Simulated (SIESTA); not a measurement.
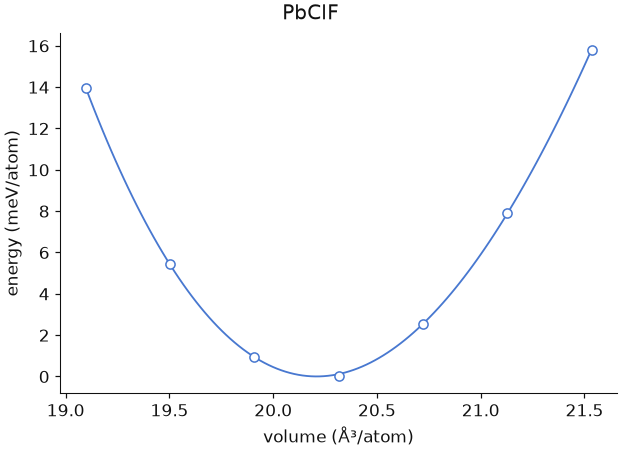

The plot gives the computed energy against volume for PbClF, space group P4/nmm (No. 129).

Structure:
```
Pb Cl F
1.0
     4.10600    0.00000    0.00000
     0.00000    4.10600    0.00000
     0.00000    0.00000    7.23000
Pb Cl F
2 2 2
Cartesian
  2.0530 0.0000 5.7840
  0.0000 2.0530 1.4460
  2.0530 0.0000 2.5305
  0.0000 2.0530 4.6995
  2.0530 2.0530 0.0000
  0.0000 0.0000 0.0000
```

Method: DFT in numerical atomic orbitals with pseudopotentials, no spin polarisation; energies at scaled volumes of the given cell, shape and fractions fixed, counted from the fit's minimum, third-order Birch-Murnaghan fit (SIESTA 5.4.2). Level: PBEsol.

k mesh 5×5×3; occupations Fermi–Dirac; smearing width 0.05 eV; potentials PseudoDojo 0.4 standard, converted to PSML, two zetas on semicore shells; program settings basis DZP, mesh cutoff 800 Ry.

This calculation gives: equilibrium volume 20.21 Å³/atom and bulk modulus 65.7 GPa.

Now the level changes from PBEsol to PBE. The second calculation uses k mesh 7×7×4. How do these quantities change?

The equilibrium volume rises from 20.21 to 21.39 Å³/atom (+5.8 %) and the bulk modulus falls from 65.7 to 56.1 GPa (−15 %).

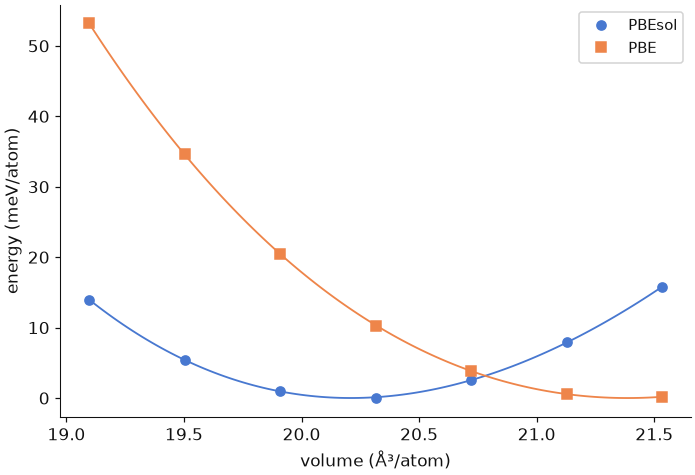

The two results together.

For both, limits of the calculation: mulliken charges of long orbitals; spin-orbit coupling left out, heavy elements; shape and atomic fractions are frozen while scaling, which makes layered, chain and framework solids too stiff.

V0 and the bulk modulus come from third-order Birch–Murnaghan fits.

Wall times with 6 atoms in the input: PBEsol single point (7 runs), 72 to 86 s each; PBE single point (7 runs), 81 s to 1.8 min each; PBEsol equation of state, 9.2 min; PBE equation of state, 11 min. They ran on one thread of Intel Xeon 6975P-C (Granite Rapids). Each time covers all that its run computed. The hosts were shared with other jobs.
